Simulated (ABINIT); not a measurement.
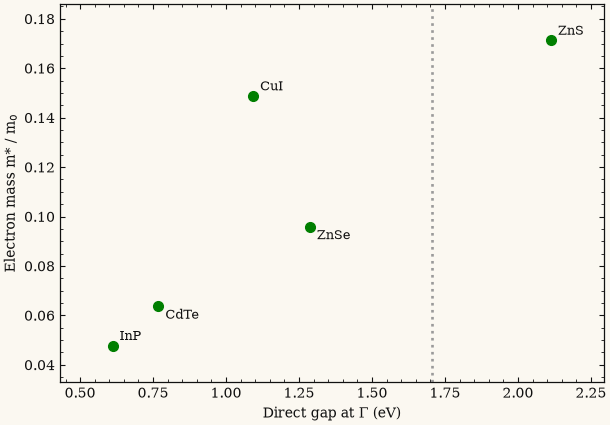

Electron mass at the conduction-band bottom at Γ (harmonic mean of the principal masses, from density-functional perturbation theory in ABINIT) against the direct gap on the same cell, functional and potentials, for zincblende compounds. No spin polarisation, no spin-orbit coupling; potentials: PseudoDojo NC SR PBE v0.4.1 standard, PseudoDojo NC SR PBEsol v0.4 stringent and PseudoDojo NC SR PBEsol v0.4.1 standard.

```csv
compound,functional,a (Å),gap at Γ (eV),m*/m0
InP,PBEsol,5.861,0.611,0.048
CdTe,PBE,6.482,0.768,0.064
CuI,PBE,6.063,1.093,0.149
ZnSe,PBE,5.668,1.287,0.096
ZnS,PBE,5.404,2.113,0.171
```

### GaN (PBEsol, a = 4.507 Å) has a gap of 1.705 eV (dotted line). Estimate its electron mass.

The two-band k·p rule m0/m* = 1 + Ep/Eg turns each pair into an energy Ep: InP 12.2, CdTe 11.3, CuI 6.3, ZnSe 12.1 and ZnS 10.2 eV, with a median of 11.3 eV. Ep varies from compound to compound, so the gap fixes the mass only roughly. With the median, m*/m0 = 1/(1 + 11.3/1.705) = 0.131. The run gives 0.154 (Ep = 9.4 eV), so the estimate is 15 % low.

This Ep is only what the two-band rule gives at this level of theory; tabulated Kane energies are larger. An understated gap makes such a mass too light. Spin-orbit coupling is left out, which matters for I, Te, In and Se. CdTe and ZnSe: the cell was built from a pattern and not relaxed, so its bond lengths can be off. The usual form of GaN is wurtzite.

Cost: 12 timed runs behind this (inputs of 2 atoms) took 18 s to 6 min of wall time each (median 87 s), on one thread of various AMD EPYC, Arm Neoverse and Intel Xeon processors. Among them: PBEsol single point (2 runs), 18 to 39 s each; PBE single point (4 runs), 43 s to 2.8 min each. Launch command: `abinit run.abi > log 2>&1`. This isn't a like-for-like benchmark. The hosts were shared with other jobs, which can slow a run.
